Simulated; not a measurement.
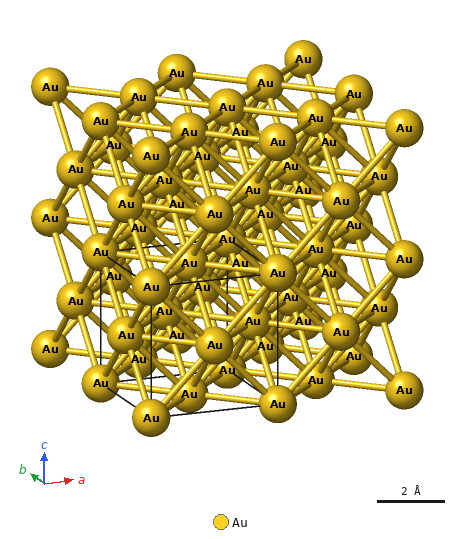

The starting point is a symmetric starting cell of Au. A ball-and-stick model of the conventional cell (4 times the calculation's cell), repeated 2 × 2 × 2 with one cell outlined, seen slightly off an axis. Lengths and directions refer to the drawn axes.

Theory: DFT r2SCAN, scalar-relativistic, plane waves, PAW. Settings: plane-wave cutoff 500 eV; k-point mesh 18 × 18 × 18; occupations gaussian; smearing width 0.1 eV; no spin polarisation.

Change: All lengths are scaled by +3.5 % (volume +11.0 %), the atoms keeping their fractional coordinates. No relaxation follows. The starting cell wasn't computed here and needn't be at equilibrium, so pressure and forces aren't due to the change alone.

> What is the effect?

The pressure is −9.7 GPa (not all of it need come from the change, since the unchanged cell can be under pressure at this level too). All forces vanish by symmetry. Some distances before and after: Au–Au 2.893 → 2.995 Å. The space group stays Fm-3m (No. 225).

The changed structure in the same view:

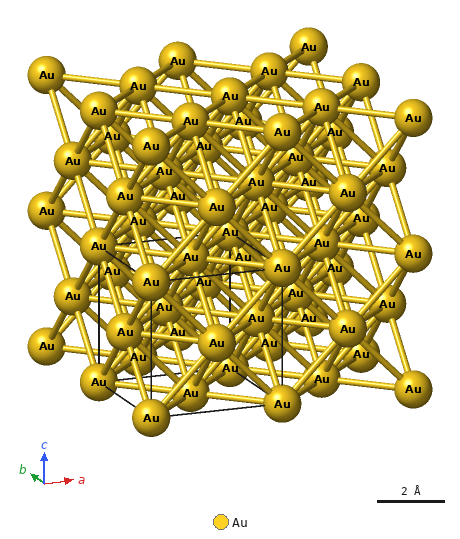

Run time: the r2SCAN single point behind this needed 8 s of wall time on one thread (processor not recorded). Command: `dft run input.yaml --threads 1 --pin off --max-ram 1331MiB --backend cpu --events-out ev --progress --plain --runs-dir out`. The program was a development build.
